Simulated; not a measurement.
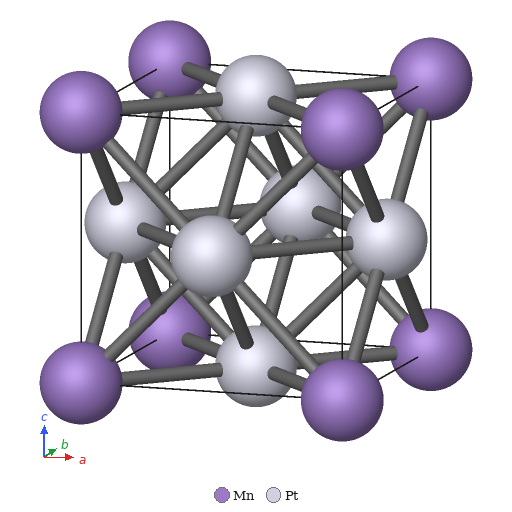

System: MnPt₃, space group Pm-3m (No. 221). The picture shows the cell.

Structure:
```
CELL_PARAMETERS angstrom
3.87307 0.00000 0.00000
0.00000 3.87307 0.00000
0.00000 0.00000 3.87307
ATOMIC_POSITIONS crystal
Mn 0.00000 0.00000 0.00000
Pt 0.00000 0.50000 0.50000
Pt 0.50000 0.00000 0.50000
Pt 0.50000 0.50000 0.00000
```

Calculation: all atoms of one element of a crystal moved along a line, all else fixed, by plane-wave density functional theory with PAW datasets, free energies less that of the undisturbed cell; scalar-relativistic. Level: PBEsol, collinear spin.

wave cutoff 420 eV; k mesh 12×12×12; occupations Gaussian; smearing width 0.15 eV; k shift (0, 0, 0) (mesh steps); start relaxed; moved element Mn; direction (0.5774, 0.5774, 0.5774) (Cartesian unit vector).

What does the calculation give for the energy change and force along the direction (sum over moved atoms) against displacement? The displacement takes the values −0.300, −0.150, 0.000, 0.225 Å.

The energy rises on both sides of the starting structure, which is therefore the lowest of these points. The energy change is 0.3432 eV/cell at displacement −0.300 Å and 0.1865 eV/cell at 0.225 Å; the lowest computed point is at displacement 0.000 Å (0.0000 eV/cell). The force along the direction (sum over moved atoms) falls from 2.46 eV/Å at displacement −0.300 Å to −1.73 eV/Å at 0.225 Å, and changes sign near 0.00 Å.

| displacement (Å) | energy change (eV/cell) | force along the direction (sum over moved atoms) (eV/Å) |
| --- | --- | --- |
| −0.300 | 0.3432 | 2.46 |
| −0.150 | 0.0807 | 1.10 |
| 0.000 | 0.0000 | 0.00 |
| 0.225 | 0.1865 | −1.73 |

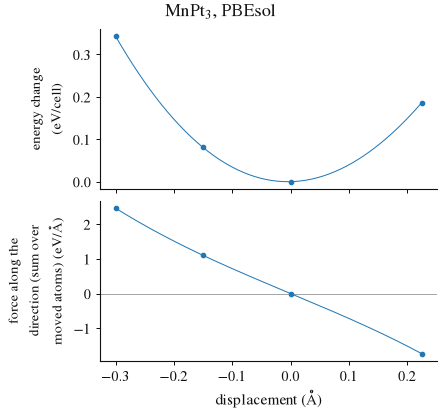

Caveats: state may not be the lowest.

Timing: 4 of the runs behind this (PBEsol single point; inputs of 4 atoms) needed 39 s to 2.2 min of wall time each, on one thread of Intel Xeon Platinum 8375C (Ice Lake). Launch command: `dft run input.yaml --threads 1 --pin off --max-ram 2560MiB --backend cpu --events-out ev --progress --plain --runs-dir out`. The hosts were shared with other jobs. The program was a development build.
